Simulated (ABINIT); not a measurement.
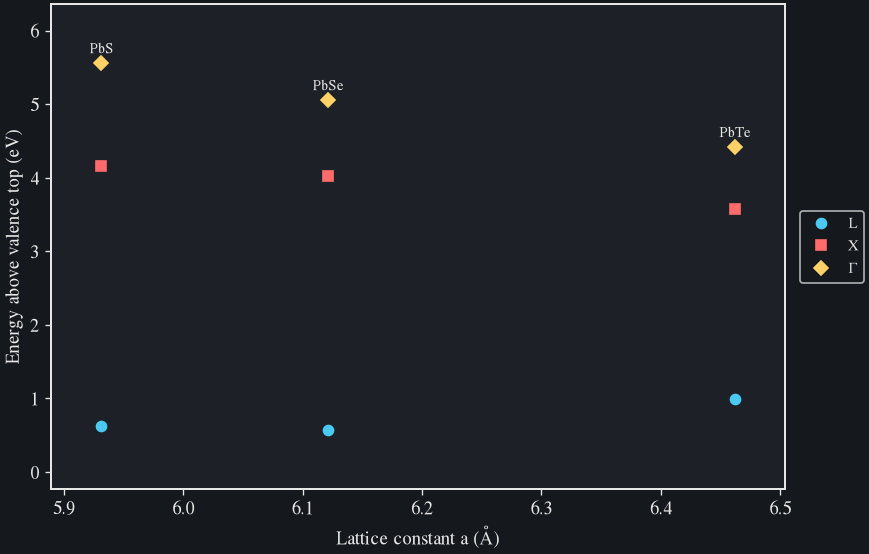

Lowest conduction level at each named k point, counted from the valence-band top at L, for three rocksalt crystals against the lattice constant, each in its database cell. All by ABINIT with r2SCAN, without spin-orbit coupling, no moments; potentials: JTH PAW PBE v2.0.

Q: How does the value at Γ change from S to Te?

A: PbS 5.56, PbSe 5.05 and PbTe 4.42 eV: it falls at each step to the heavier element.

Q: With the valence top at L, which of these have their lowest conduction level there too?

A: PbS, PbSe and PbTe (direct among these points).

| compound | a (Å) | k mesh | L (eV) | X (eV) | Γ (eV) |
| --- | --- | --- | --- | --- | --- |
| PbS | 5.931 | 6×6×6 | 0.62 | 4.16 | 5.56 |
| PbSe | 6.121 | 10×10×10 | 0.57 | 4.02 | 5.05 |
| PbTe | 6.462 | 6×6×6 | 1.00 | 3.57 | 4.42 |

The PAW data sets were made with another functional. Spin-orbit coupling is left out, which matters for Pb, Te and Se. The cells aren't all at rest for this functional, so they lie at different pressures.

Run times: 3 timed runs behind this (r2SCAN single point; inputs of 2 atoms) needed 47 s to 2.9 min of wall time each, on one thread of Arm Neoverse V1 or Arm Neoverse V2. Launch command: `abinit run.abi > log 2>&1`. The hosts were shared, so the times are rough.
